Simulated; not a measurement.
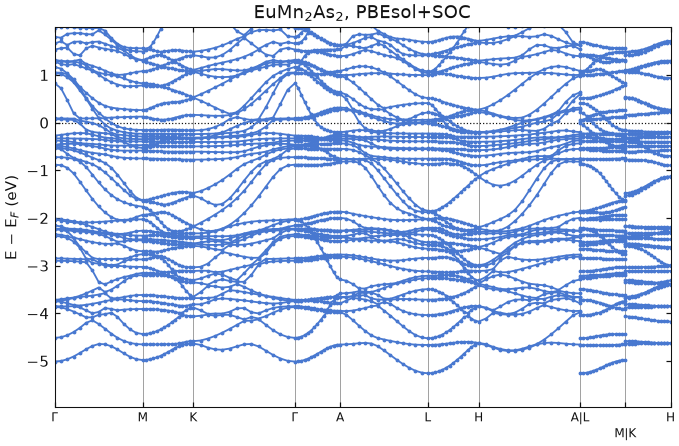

Write a caption that states what the plot shows.

Band structure of EuMn2As2, space group P-3m1 (No. 164), 5 atoms in the cell (a = 4.287 Å, c = 7.225 Å (hexagonal axes)). Computed with an electronic-structure code: PBEsol, built-in PAW, non-collinear spin, ferromagnetic start, spin-orbit coupling, 5×5×3 k mesh, 420 eV cutoff, Fermi-Dirac smearing of 0.05 eV. Energies are counted from the Fermi level.

A metal: bands cross the Fermi level along this path. At H the nearest levels lie 0.20 eV below and 0.22 eV above the Fermi level. 3 bands within 1.5 eV of the Fermi level are narrower than 0.3 eV along the path; they lie between −0.6 and −0.2 eV and signal localised states.

Without U or exact exchange the open f shell lies at the Fermi level, which spoils levels, moments and volumes. The magnetic state is the one that this start led to; another may lie lower. The run is magnetic, so time reversal doesn't pair the spinor levels. The PAW data sets were made with another functional. The k mesh is thin for a metal, so its Fermi level is uncertain. The cell is at −7 GPa in this functional. Bands are joined in order of energy, so crossings between the computed points show as kinks or gaps.

Cost: the PBEsol band structure with spin-orbit coupling behind this (5 atoms in its input) needed 6.7 min of wall time on 2 threads of Intel Xeon Platinum 8375C (Ice Lake), with a peak memory of 1.9 GiB. Launch command: `dft run input.yaml --threads 2 --pin off --max-ram 5632MiB --backend cpu --events-out ev --progress --plain --runs-dir out`. The host was shared with other jobs. The program was a development build.
